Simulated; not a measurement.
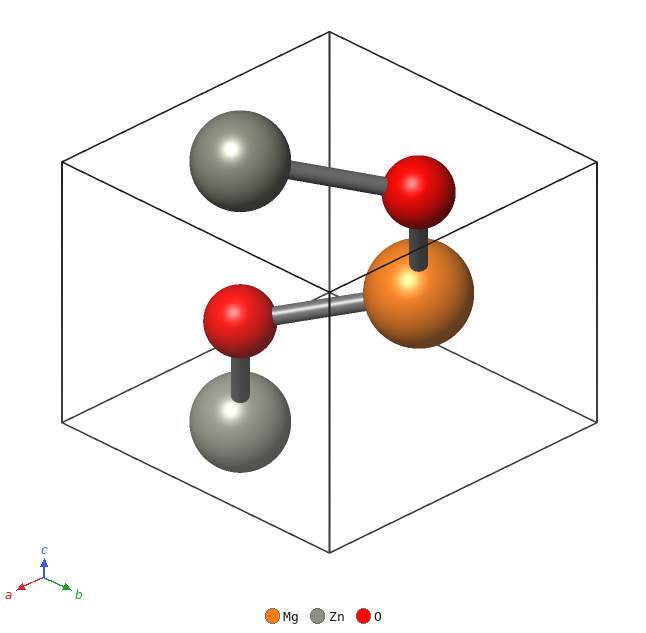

Crystal structure, ball-and-stick style, seen along [111]. The wireframe shows the conventional unit cell.

Cell dimensions are a = 3.26 Å, b = 3.26 Å, c = 5.13 Å, α = 90.00°, β = 90.00°, γ = 120.00°.

Contacts drawn as bonds: Mg–O up to 2.49 Å, O–Zn up to 2.44 Å (cut-off distances).

What is the chemical formula?

Answer. MgZnO2. The cell holds 1 Mg, 1 Zn, 2 O, counting shared atoms by their share.

Describe the connectivity.

Answer. The bonds build a three-dimensional framework.

The structure was taken from a structure listed in the Materials Project. Earlier steps of the study may have refined or changed the cell and positions. A calculation with the program used it as input.

Timing: the LC-wPBE single point behind this (4 atoms in its input) took 32 s of wall time on 2 threads of Arm Neoverse V2, with a peak memory of 1.6 GiB. The host was shared, so the time is rough. The program was a development build.
